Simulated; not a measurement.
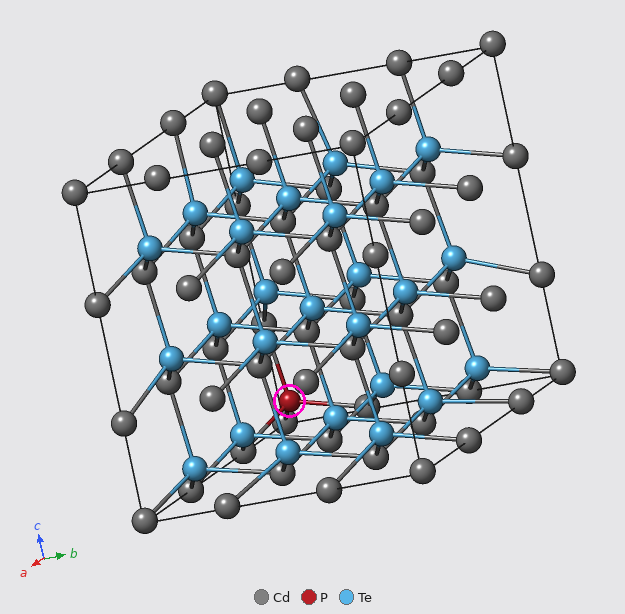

Crystal structure, ball-and-stick style, seen slightly off an axis. The frame is the simulation cell; atoms at its boundary are shown with their periodic copies.

Lattice: a = 13.32 Å, b = 13.32 Å, c = 13.32 Å, α = 60.00°, β = 60.00°, γ = 60.00°.

The composition is Cd27Te26P.

What lattice type does the structure have?

Face-centred cubic.

Look at the ringed atom: what is it and what does it bond to?

It is the only phosphorus atom in the cell, bonded to four Cd in a tetrahedral arrangement at about 2.4 Å.

To which atoms is each Te bonded?

Four Cd in a tetrahedral arrangement at about 2.7 Å.

What is the topology of the bonding, in broad terms?

The bonds build a three-dimensional framework.

It goes back to a structure as deposited in the Crystallography Open Database, repeated into a supercell with a point defect put in. The atoms were relaxed in a fixed cell with the program, DFT, PBE, plane-wave PAW, scalar-relativistic, frozen cores.

At this level of theory the cell isn't at rest (compressed, at 7 GPa), so its distances can differ from those at equilibrium, the more so the softer the solid.

The run behind this (54 atoms in its input) took 2.6 min on 4 threads of Intel Xeon 6975P-C (Granite Rapids), with a peak memory of 5.9 GiB. The command was `dft run input.yaml --threads 4 --pin off --max-ram 8192MiB --backend cpu --events-out ev --progress --plain --runs-dir out`. The host was shared with other jobs. The program was a development build.
